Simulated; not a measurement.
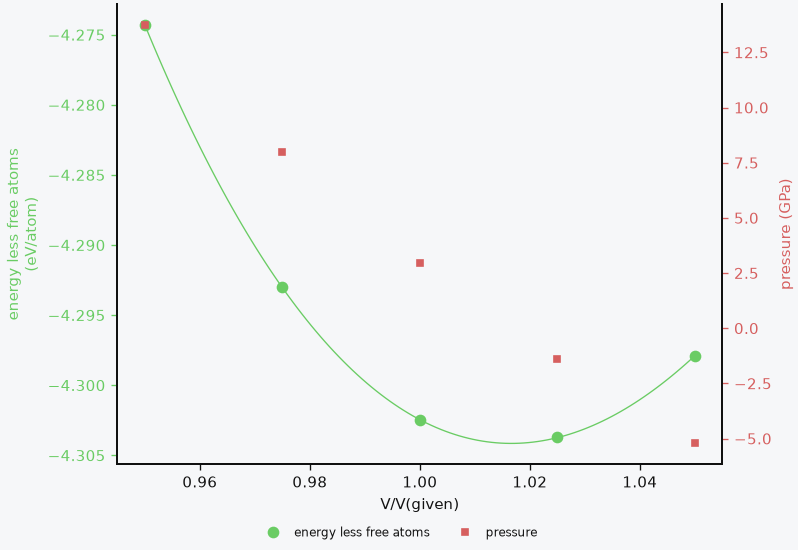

The figure shows the energy less free atoms and pressure against V/V(given) for BePd, space group Pm-3m (No. 221).

Cell as given: a = 2.813 Å, b = 2.813 Å, c = 2.813 Å, α = 90.00°, β = 90.00°, γ = 90.00°; 2 atoms.

How it was computed, with an electronic-structure code: periodic Kohn-Sham DFT of a crystal at fixed atoms, scaled to the stated factor times the given cell; pressure positive in compression, energy less spherical unpolarised free atoms. Level: PBE.

- method: all-electron LAPW
- relativity: scalar
- k mesh: 14×14×14
- occupations: Fermi–Dirac
- smearing width: 0.03 eV
- basis error target: 1 (meV/atom)
- nucleus: Gaussian

V(given) is 11.13 Å³/atom.

Question: Give the fitted equation-of-state parameters.

Answer: A third-order Birch–Murnaghan fit gives V0 = 11.31 Å³/atom, B0 = 174 GPa and B′ = 4.4.

Question: Read off the course of the pressure.

Answer: It falls from 13.7 GPa at V/V(given) 0.950 to −5.2 GPa at 1.050, and changes sign near 1.017.

Run times: 5 timed runs behind this (inputs of 2 atoms) took 7.8 to 9.8 s of wall time each (median 8.4 s), on one thread (processor not recorded). The program was a development build.
